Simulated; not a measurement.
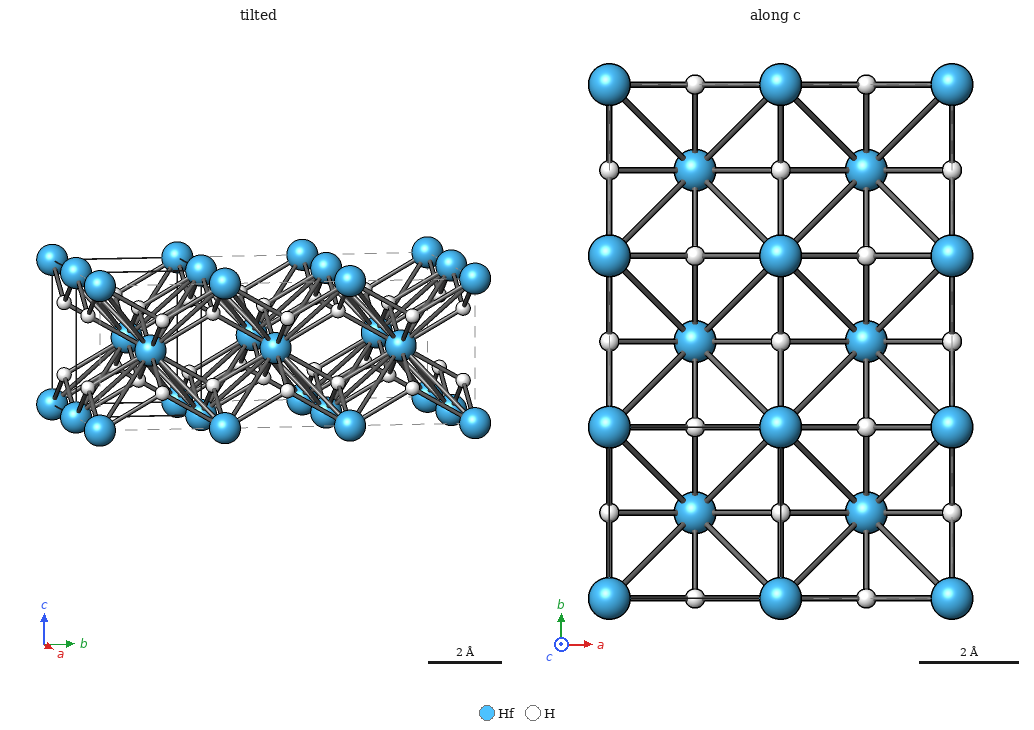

Shown here is a ball-and-stick view of the crystal, taken slightly off an axis and along the c axis. A 2×3×1 array of cells is drawn; the conventional unit cell has the solid edges. Cell: a = 3.493 Å, b = 3.493 Å, c = 3.987 Å, α = 90.00°, β = 90.00°, γ = 90.00°.

State composition, symmetry and coordination.

- It has the composition HfH$_{2}$.
- The lattice is body-centred tetragonal and the space group I4/mmm (No. 139).
- It has 6 atoms to the cell (2 Hf, 4 H).
- Neighbours within bonding distance: Hf 16 and H 4. Some metal-metal contacts may not be counted.

The cell started as a structure as deposited in the Crystallography Open Database. The cell was then strained or its atoms displaced on purpose. A calculation with the program used it as input.

At this level of theory the cell isn't at rest (compressed, at 6 GPa), so its distances can differ from those at equilibrium, the more so the softer the solid.

The PBEsol single point behind this (3 atoms in its input) needed 5.6 s of wall time on one thread (processor not recorded). The program was a development build.
